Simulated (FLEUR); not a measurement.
# Energy of Ag2O along an even scaling of the cell

System: Ag2O (Pn-3m, 6 atoms in the cell).
Method: Kohn-Sham DFT of a periodic cell, PBEsol, all-electron, no spin polarisation (FLEUR MaX-R8.1 (later development tree)).

The 7 runs differ only in the geometry, by an even scaling of the cell at fixed fractional positions. The structure derives from an entry of the Crystallography Open Database.

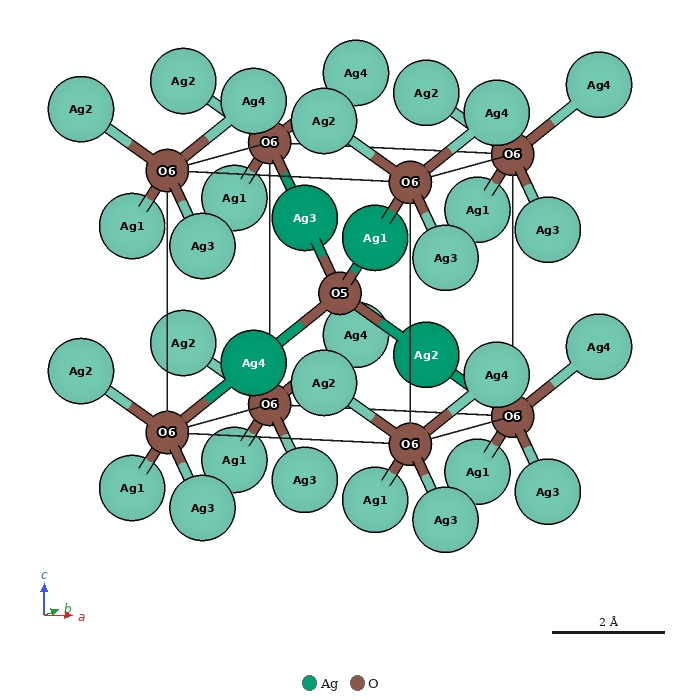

Figure 1. The structure of run 4 (ball-and-stick view of the cell of the calculation, seen slightly off an axis; neighbours outside the cell are drawn fainter; atoms are numbered from 1 in the order of the input). An atom can appear more than once, as a periodic image.

## Input of run 4
```
<?xml version="1.0" encoding="UTF-8" standalone="no"?>
<fleurInput fleurInputVersion="0.39">
   <comment>
      Ag2O                                                                                                
   </comment>
   <calculationSetup>
      <cutoffs Kmax="5.26" Gmax="16.3" GmaxXC="16.3" numbands="0"/>
      <scfLoop itmax="60" minDistance="0.00001" maxIterBroyd="15" imix="Anderson" alpha="0.05" precondParam="0.0" spinf="2.0" sdNocoIR="T"/>
      <coreElectrons ctail="T" frcor="F" kcrel="0" coretail_lmax="0"/>
      <xcFunctional name="PBEs" relativisticCorrections="F"/>
      <magnetism jspins="1"/>
      <soc l_soc="F" theta="0.0" phi="0.0" spav="F"/>
      <expertModes spex="0" secvar="F"/>
      <geometryOptimization l_f="F" forcealpha="1.0" forcemix="BFGS" epsdisp="0.00001" epsforce="0.00001"/>
      <ldaU l_linMix="F" mixParam="0.05" spinf="1.0"/>
   </calculationSetup>
   <cell>
      <bzIntegration valenceElectrons="88.0" mode="hist" fermiSmearingEnergy="0.00183747">
         <kPointListSelection listName="default-1"/>
         <!-- k-points included here -->
         <xi:include xmlns:xi="http://www.w3.org/2001/XInclude" href="kpts.xml"> </xi:include>
      </bzIntegration>
      <!-- symmetry operations included here -->
      <xi:include xmlns:xi="http://www.w3.org/2001/XInclude" href="sym.xml"> </xi:include>
      <bulkLattice scale="1.0">
         <bravaisMatrix>
            <row-1>    8.9157278558627997     0.0000000000000000     0.0000000000000000</row-1>
            <row-2>    0.0000000000000000     8.9157278558627997     0.0000000000000000</row-2>
            <row-3>    0.0000000000000000     0.0000000000000000     8.9157278558627997</row-3>
         </bravaisMatrix>
      </bulkLattice>
   </cell>
   <atomSpecies>
      <species name="Silver (Ag)" element="Ag" atomicNumber="47">
         <mtSphere radius="2.1" gridPoints="717" logIncrement="0.018"/>
         <atomicCutoffs lmax="9" lnonsphr="9"/>
         <electronConfig flipSpins="F">
            <coreConfig>(1s1/2) (2s1/2) (2p1/2) (2p3/2) (3s1/2) (3p1/2) (3p3/2) (3d3/2) (3d5/2)</coreConfig>
            <valenceConfig>(4s1/2) (4p1/2) (4p3/2) (5s1/2) (4d3/2) (4d5/2)</valenceConfig>
            <stateOccupation state="(5s1/2)" spinUp="0.500000" spinDown="0.500000"/>
         </electronConfig>
         <energyParameters s="5" p="5" d="4" f="4"/>
         <lo type="SCLO" l="0" n="4" eDeriv="0"/>
         <lo type="SCLO" l="1" n="4" eDeriv="0"/>
         <lo type="SCLO" l="1" n="4" eDeriv="1"/>
         <lo type="SCLO" l="2" n="4" eDeriv="2"/>
         <lo type="SCLO" l="3" n="4" eDeriv="2"/>
      </species>
      <species name="Oxygen (O)" element="O" atomicNumber="8">
         <mtSphere radius="1.37" gridPoints="467" logIncrement="0.023"/>
         <atomicCutoffs lmax="8" lnonsphr="8"/>
         <electronConfig flipSpins="F">
            <coreConfig>(1s1/2)</coreConfig>
            <valenceConfig>(2s1/2) (2p1/2) (2p3/2)</valenceConfig>
            <stateOccupation state="(2p1/2)" spinUp="0.666667" spinDown="0.666667"/>
            <stateOccupation state="(2p3/2)" spinUp="1.333333" spinDown="1.333333"/>
         </electronConfig>
         <energyParameters s="2" p="2" d="3" f="4"/>
         <lo type="SCLO" l="0" n="2" eDeriv="2"/>
         <lo type="SCLO" l="1" n="2" eDeriv="2"/>
         <lo type="SCLO" l="2" n="3" eDeriv="2"/>
      </species>
   </atomSpecies>
   <atomGroups>
      <atomGroup species="Silver (Ag)">
         <relPos label="                   1">1.000/2.000 .0000000000 1.000/2.000</relPos>
         <relPos label="                   2">1.000/2.000 1.000/2.000 .0000000000</relPos>
         <relPos label="                   3">.0000000000 1.000/2.000 1.000/2.000</relPos>
         <relPos label="                   4">.0000000000 .0000000000 .0000000000</relPos>
         <force calculate="T" relaxXYZ="TTT"/>
      </atomGroup>
      <atomGroup species="Oxygen (O)">
         <relPos label="                   5">1.000/4.000 1.000/4.000 1.000/4.000</relPos>
         <relPos label="                   6">-1.000/4.000 -1.000/4.000 -1.000/4.000</relPos>
         <force calculate="T" relaxXYZ="TTT"/>
      </atomGroup>
   </atomGroups>
   <output dos="F" band="F" slice="F">
      <checks vchk="F" cdinf="F"/>
      <bandDOS minEnergy="-.5*Htr" maxEnergy="0.5*Htr" sigma="0.015" storeEVData="T"/>
      <vacuumDOS vacdos="F" integ="F" star="F" nstars="0" locx1="0.0" locy1="0.0" locx2="0.0" locy2="0.0" nstm="0" tworkf="0.0"/>
      <unfoldingBand unfoldBand="F" supercellX="1" supercellY="1" supercellZ="1"/>
      <plotting iplot="0" polar="F">
         <plot TwoD="T" vec1="  1.0  0.0  0.0" vec2="  0.0  1.0  0.0" vec3="  0.0  0.0  1.0" zero="  0.0  0.0  0.0" file="plot"/>
      </plotting>
      <chargeDensitySlicing numkpt="0" minEigenval="0.0" maxEigenval="0.0" nnne="0" pallst="F"/>
      <specialOutput eonly="F"/>
      <moessbauerParams electricFieldGradient="T" isomerShift="T" coreHyperfine="T" valenceHyperfine="T"/>
      <magneticCircularDichroism mcd="F" energyLo="-10.0" energyUp="0.0"/>
   </output>
  <!-- We include the file relax.xml here to enable relaxations (see documentation) -->
  <xi:include xmlns:xi="http://www.w3.org/2001/XInclude" href="relax.xml"> <xi:fallback/> </xi:include>
</fleurInput>
```

Command:
```bash
inpgen -f crystal.txt -profile fastHighL; mpirun -n 4 fleur_MPI -pe_per_kpt 1
```

Lattice vectors (Å) and fractional positions of run 4:
```
   4.718000    0.000000    0.000000
   0.000000    4.718000    0.000000
   0.000000    0.000000    4.718000
Ag  0.750000  0.250000  0.750000
Ag  0.750000  0.750000  0.250000
Ag  0.250000  0.750000  0.750000
Ag  0.250000  0.250000  0.250000
O   0.500000  0.500000  0.500000
O   0.000000  0.000000  0.000000
```

Run 2 has the same physical settings and fractional positions; its lattice vectors (Å) are:
```
   4.654235    0.000000    0.000000
   0.000000    4.654235    0.000000
   0.000000    0.000000    4.654235
```

## Results, with one run withheld

| run | volume per atom (Å³) | free energy per atom, from the lowest run given (meV) |
| --- | --- | --- |
| 1 | 16.453 | 14.98 |
| 2 | 16.803 | ? |
| 3 | 17.153 | 0.57 |
| 4 | 17.503 | 0.00 |
| 5 | 17.853 | 3.10 |
| 6 | 18.204 | 9.36 |
| 7 | 18.554 | 18.62 |

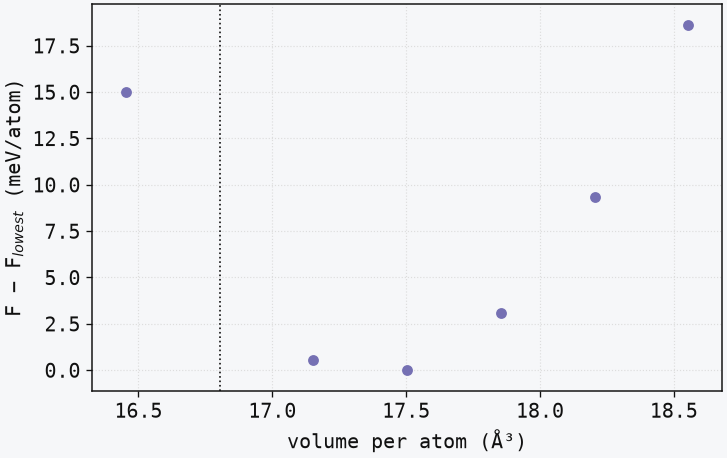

Figure 2. Free energy per atom of the runs given; the dotted line marks run 2.

Estimate the energy of run 2 from the others.

A cubic polynomial in V^(−2/3) (the Birch–Murnaghan form), fitted to the 6 runs given, misses them by at most 0.05 meV per atom. With x = V^(−2/3) − 0.14781 Å⁻², it reads F = 0.46827 − 1168 x + 4.7348e+05 x² + 2.1974e+06 x³ (meV per atom). At run 2 it gives 5.40 meV per atom, and the run itself gives 5.40. The fit has its minimum at 17.381 Å³ per atom, where V d²F/dV² gives 87.6 GPa: the bulk modulus at this level, since symmetry fixes the shape and the positions.

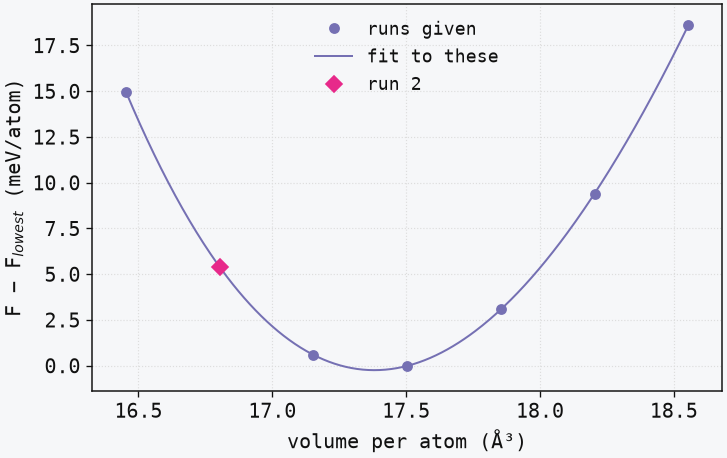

Figure 3. The fit and the withheld run.

## Output (run 2)
```
Welcome to FLEUR        (www.flapw.de)
      MaX-Release 8.1          (www.max-centre.eu)

 ========== k-point set info ==========
 Selected k-point list: default-1
 k-point list type: mesh
 6 x 6 x 6
 Number of k points: 20

 ------------Calculation Setup---------------------------
 Number of MPI-tasks      :            4
 Number of PE/node        :            4
 Number of OMP-threads    :            1
 Using exactly            1  PE per kpt
 Using exactly            1  PE per kpt
 k-points in parallel     :            4
 pe's per k-point         :            1
 Using exactly            1  PE per kpt
 No of k-point loops      :            5
 Using exactly            1  PE per kpt
 Eigenvalue solver        :       lapack
 Number of basis functions:         1953
 Approximate size of matrices (H+S) per k-point:         0.057 GB
 --------------------------------------------------------

 Iteration:     1   Distance:      19.51050960 me/bohr^3

 Iteration:     2   Distance:      16.07988388 me/bohr^3

 Iteration:     3   Distance:       6.27351779 me/bohr^3

 Iteration:     4   Distance:       5.63924908 me/bohr^3

 Iteration:     5   Distance:       0.77081943 me/bohr^3

 Iteration:     6   Distance:       0.33573153 me/bohr^3

 Iteration:     7   Distance:       0.10769753 me/bohr^3

 Iteration:     8   Distance:       0.01516924 me/bohr^3

 Iteration:     9   Distance:       0.00795446 me/bohr^3

 Iteration:    10   Distance:       0.00336835 me/bohr^3

 Iteration:    11   Distance:       0.00049263 me/bohr^3

 Iteration:    12   Distance:       0.00031507 me/bohr^3

 Iteration:    13   Distance:       0.00004372 me/bohr^3

 Iteration:    14   Distance:       0.00006638 me/bohr^3

 Iteration:    15   Distance:       0.00000599 me/bohr^3

 ********************************************************************
 Run finished successfully
 Stop message:
   all done
 ********************************************************************
```

Wall times with 6 atoms in the input: PBEsol single point, 4.1 min; PBEsol equation of state (6 runs), 3.7 to 5 min each. They ran on 4 MPI ranks of Arm Neoverse V2. This isn't a like-for-like benchmark. The hosts were shared with other jobs.
